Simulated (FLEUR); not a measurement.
# MoP: 7 runs along one coordinate

System: MoP (P-6m2, 2 atoms in the cell).
Method: Kohn-Sham DFT of a periodic cell, PBEsol, all-electron, no spin polarisation (FLEUR MaX-R8.1 (later development tree)).

The 7 runs differ only in the geometry, by an even scaling of the cell at fixed fractional positions. The structure derives from an entry of the Crystallography Open Database.

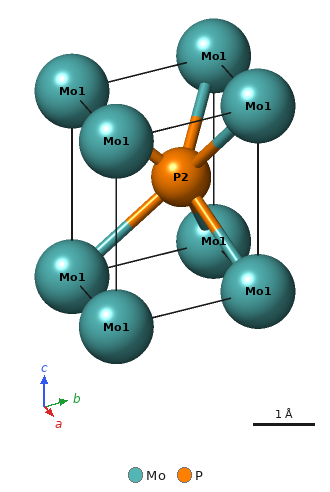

Figure 1. The structure of run 4 (ball-and-stick view of the cell of the calculation, seen slightly off an axis; atoms are numbered from 1 in the order of the input). An atom can appear more than once, as a periodic image.

**Input of run 4**
```
<?xml version="1.0" encoding="UTF-8" standalone="no"?>
<fleurInput fleurInputVersion="0.39">
   <comment>
      MoP                                                                                                 
   </comment>
   <calculationSetup>
      <cutoffs Kmax="5.51" Gmax="17.1" GmaxXC="17.1" numbands="0"/>
      <scfLoop itmax="60" minDistance="0.00001" maxIterBroyd="15" imix="Anderson" alpha="0.05" precondParam="0.0" spinf="2.0" sdNocoIR="T"/>
      <coreElectrons ctail="T" frcor="F" kcrel="0" coretail_lmax="0"/>
      <xcFunctional name="PBEs" relativisticCorrections="F"/>
      <magnetism jspins="1"/>
      <soc l_soc="F" theta="0.0" phi="0.0" spav="F"/>
      <expertModes spex="0" secvar="F"/>
      <geometryOptimization l_f="F" forcealpha="1.0" forcemix="BFGS" epsdisp="0.00001" epsforce="0.00001"/>
      <ldaU l_linMix="F" mixParam="0.05" spinf="1.0"/>
   </calculationSetup>
   <cell>
      <bzIntegration valenceElectrons="25.0" mode="hist" fermiSmearingEnergy="0.00183747">
         <kPointListSelection listName="default-1"/>
         <!-- k-points included here -->
         <xi:include xmlns:xi="http://www.w3.org/2001/XInclude" href="kpts.xml"> </xi:include>
      </bzIntegration>
      <!-- symmetry operations included here -->
      <xi:include xmlns:xi="http://www.w3.org/2001/XInclude" href="sym.xml"> </xi:include>
      <bulkLattice scale="1.0">
         <bravaisMatrix>
            <row-1>    6.0905872995857990     0.0000000000000000     0.0000000000000000</row-1>
            <row-2>   -3.0452936497928995     5.2746033254133708     0.0000000000000000</row-2>
            <row-3>    0.0000000000000000     0.0000000000000000     6.0301160635985998</row-3>
         </bravaisMatrix>
      </bulkLattice>
   </cell>
   <atomSpecies>
      <species name="Molybdenum (Mo)" element="Mo" atomicNumber="42">
         <mtSphere radius="2.38" gridPoints="811" logIncrement="0.016"/>
         <atomicCutoffs lmax="10" lnonsphr="10"/>
         <electronConfig flipSpins="F">
            <coreConfig>(1s1/2) (2s1/2) (2p1/2) (2p3/2) (3s1/2) (3p1/2) (3p3/2) (3d3/2) (3d5/2)</coreConfig>
            <valenceConfig>(4s1/2) (4p1/2) (4p3/2) (5s1/2) (4d3/2) (4d5/2)</valenceConfig>
            <stateOccupation state="(5s1/2)" spinUp="0.500000" spinDown="0.500000"/>
            <stateOccupation state="(4d3/2)" spinUp="1.000000" spinDown="1.000000"/>
            <stateOccupation state="(4d5/2)" spinUp="1.500000" spinDown="1.500000"/>
         </electronConfig>
         <energyParameters s="5" p="5" d="4" f="4"/>
         <lo type="SCLO" l="0" n="4" eDeriv="0"/>
         <lo type="SCLO" l="1" n="4" eDeriv="0"/>
         <lo type="SCLO" l="1" n="4" eDeriv="1"/>
         <lo type="SCLO" l="2" n="4" eDeriv="2"/>
         <lo type="SCLO" l="3" n="4" eDeriv="2"/>
      </species>
      <species name="Phosphorous (P)" element="P" atomicNumber="15">
         <mtSphere radius="1.78" gridPoints="609" logIncrement="0.019"/>
         <atomicCutoffs lmax="8" lnonsphr="8"/>
         <electronConfig flipSpins="F">
            <coreConfig>(1s1/2) (2s1/2)</coreConfig>
            <valenceConfig>(2p1/2) (2p3/2) (3s1/2) (3p1/2) (3p3/2)</valenceConfig>
            <stateOccupation state="(3p1/2)" spinUp="0.500000" spinDown="0.500000"/>
            <stateOccupation state="(3p3/2)" spinUp="1.000000" spinDown="1.000000"/>
         </electronConfig>
         <energyParameters s="3" p="3" d="3" f="4"/>
         <lo type="SCLO" l="1" n="2" eDeriv="0"/>
         <lo type="SCLO" l="0" n="3" eDeriv="2"/>
         <lo type="SCLO" l="2" n="3" eDeriv="2"/>
         <lo type="SCLO" l="3" n="4" eDeriv="2"/>
      </species>
   </atomSpecies>
   <atomGroups>
      <atomGroup species="Molybdenum (Mo)">
         <relPos label="                   1">.0000000000 .0000000000 .0000000000</relPos>
         <force calculate="T" relaxXYZ="TTT"/>
      </atomGroup>
      <atomGroup species="Phosphorous (P)">
         <relPos label="                   2">1.000/3.000 -1.000/3.000 1.000/2.000</relPos>
         <force calculate="T" relaxXYZ="TTT"/>
      </atomGroup>
   </atomGroups>
   <output dos="F" band="F" slice="F">
      <checks vchk="F" cdinf="F"/>
      <bandDOS minEnergy="-.5*Htr" maxEnergy="0.5*Htr" sigma="0.015" storeEVData="T"/>
      <vacuumDOS vacdos="F" integ="F" star="F" nstars="0" locx1="0.0" locy1="0.0" locx2="0.0" locy2="0.0" nstm="0" tworkf="0.0"/>
      <unfoldingBand unfoldBand="F" supercellX="1" supercellY="1" supercellZ="1"/>
      <plotting iplot="0" polar="F">
         <plot TwoD="T" vec1="  1.0  0.0  0.0" vec2="  0.0  1.0  0.0" vec3="  0.0  0.0  1.0" zero="  0.0  0.0  0.0" file="plot"/>
      </plotting>
      <chargeDensitySlicing numkpt="0" minEigenval="0.0" maxEigenval="0.0" nnne="0" pallst="F"/>
      <specialOutput eonly="F"/>
      <moessbauerParams electricFieldGradient="T" isomerShift="T" coreHyperfine="T" valenceHyperfine="T"/>
      <magneticCircularDichroism mcd="F" energyLo="-10.0" energyUp="0.0"/>
   </output>
  <!-- We include the file relax.xml here to enable relaxations (see documentation) -->
  <xi:include xmlns:xi="http://www.w3.org/2001/XInclude" href="relax.xml"> <xi:fallback/> </xi:include>
</fleurInput>
```

Command:
```bash
inpgen -f crystal.txt -profile fastHighL; fleur_MPI
```

Lattice vectors (Å) and fractional positions of run 4:
```
   3.223000    0.000000    0.000000
  -1.611500    2.791200    0.000000
   0.000000    0.000000    3.191000
Mo  0.000000  0.000000  0.000000
P   0.333333  0.666667  0.500000
```

Run 6 has the same physical settings and fractional positions; its lattice vectors (Å) are:
```
   3.265413    0.000000    0.000000
  -1.632706    2.827930    0.000000
   0.000000    0.000000    3.232992
```

**Results, with one run withheld**

```tsv
run	volume per atom (Å³)	free energy per atom, from the lowest run given (meV)
1	13.492	23.03
2	13.779	6.48
3	14.066	0.00
4	14.353	2.55
5	14.640	13.20
6	14.927	?
7	15.214	55.47
```

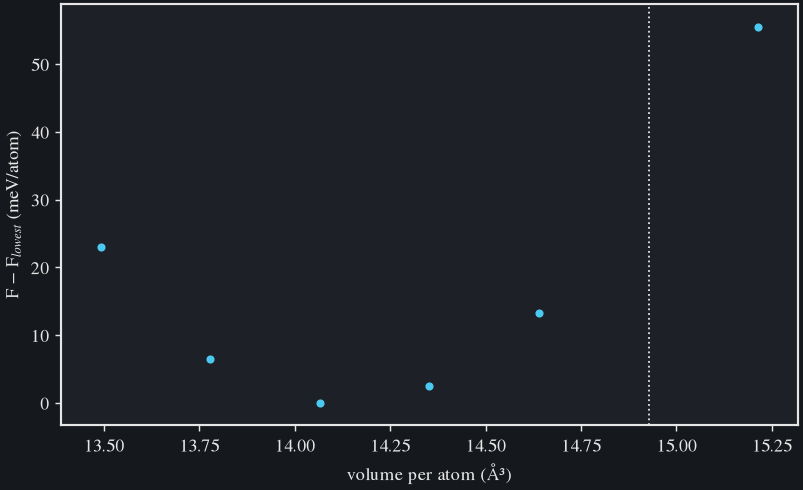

Figure 2. Free energy per atom of the runs given; the dotted line marks run 6.

Estimate the energy of run 6 from the others.

A cubic polynomial in V^(−2/3) (the Birch–Murnaghan form), fitted to the 6 runs given, misses them by under 0.01 meV per atom. With x = V^(−2/3) − 0.17022 Å⁻², it reads F = 0.524 − 1516.7 x + 8.1772e+05 x² + 9.9081e+05 x³ (meV per atom). At run 6 it gives 31.09 meV per atom, and the run itself gives 31.09. The fit has its minimum at 14.124 Å³ per atom, where V d²F/dV² gives 242 GPa. Cell shape and fractional positions are held, so this is the stiffness under even scaling; the relaxed bulk modulus wasn't computed.

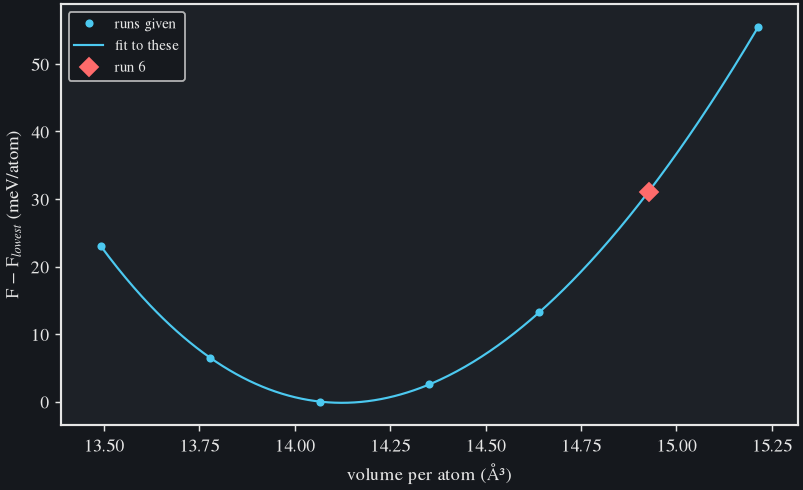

Figure 3. The fit and the withheld run.

**Output (run 6)**
```
Welcome to FLEUR        (www.flapw.de)
      MaX-Release 8.1          (www.max-centre.eu)

 ========== k-point set info ==========
 Selected k-point list: default-1
 k-point list type: mesh
 10 x 10 x 8
 Number of k points: 70

 ------------Calculation Setup---------------------------
 Number of MPI-tasks      :            1
 Number of PE/node        :            1
 Number of OMP-threads    :            1
 Most efficient MPI parallelization for:
           1           2           5           7          10          14          35          70
 Additional eigenvalue parallelization possible
 Number of basis functions:          654
 Approximate size of matrices (H+S) per k-point:         0.013 GB
 --------------------------------------------------------

 Iteration:     1   Distance:      15.86812917 me/bohr^3

 Iteration:     2   Distance:      13.52758980 me/bohr^3

 Iteration:     3   Distance:       5.69151538 me/bohr^3

 Iteration:     4   Distance:       6.64862381 me/bohr^3

 Iteration:     5   Distance:       1.74948702 me/bohr^3

 Iteration:     6   Distance:       0.60668945 me/bohr^3

 Iteration:     7   Distance:       0.16149791 me/bohr^3

 Iteration:     8   Distance:       0.03712451 me/bohr^3

 Iteration:     9   Distance:       0.04378671 me/bohr^3

 Iteration:    10   Distance:       0.00460537 me/bohr^3

 Iteration:    11   Distance:       0.00450914 me/bohr^3

 Iteration:    12   Distance:       0.00071436 me/bohr^3

 Iteration:    13   Distance:       0.00005609 me/bohr^3

 Iteration:    14   Distance:       0.00004502 me/bohr^3

 Iteration:    15   Distance:       0.00001098 me/bohr^3

 Iteration:    16   Distance:       0.00000991 me/bohr^3

 ********************************************************************
 Run finished successfully
 Stop message:
   all done
 ********************************************************************
```

Wall time of the runs with 2 atoms in the input: PBEsol single point, 4.4 min; PBEsol equation of state (6 runs), 3.9 to 6.3 min each. They ran on one thread of Arm Neoverse V1. Each time covers all that its run computed. The hosts were shared with other jobs.
